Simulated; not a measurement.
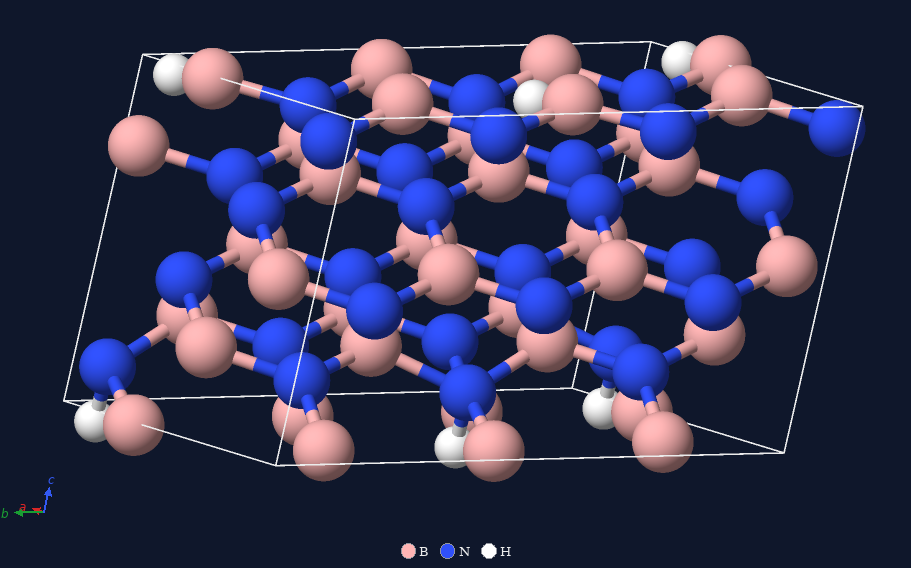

An orthographic ball-and-stick view of the structure, from a general direction. The conventional unit cell is drawn as a box. Cell: a = 10.949 Å, b = 7.523 Å, c = 6.679 Å, α = 90.00°, β = 127.59°, γ = 90.00°.

Explain the picture.

- Formula: B$_{12}$HN$_{12}$.
- The lattice is base-centred monoclinic and the space group Cm (No. 8).
- With Z = 2, the cell contains 24 B, 2 H, 24 N.
- Around each B lie three N in a distorted trigonal planar arrangement at about 1.4 to 1.5 Å. Around each H lies one N at about 1.0 Å.
- Counting atoms within bonding range gives coordination numbers of N 3 to 4 (mean 3.1).
- The contacts within bonding distance build B12HN12 layers parallel to (10-1).

Its origin is a structure listed in the Materials Project, repeated into a supercell with a point defect put in. The atoms were relaxed in a fixed cell with the program, DFT PBE+D3(BJ), scalar-relativistic, plane waves, PAW.

Run time: the PBE+D3(BJ) relaxation behind this (25 atoms in its input) needed 33 s of wall time on 4 threads of Intel Xeon Platinum 8375C (Ice Lake), with a peak memory of 0.66 GiB. The host was shared with other jobs. The program was a development build.
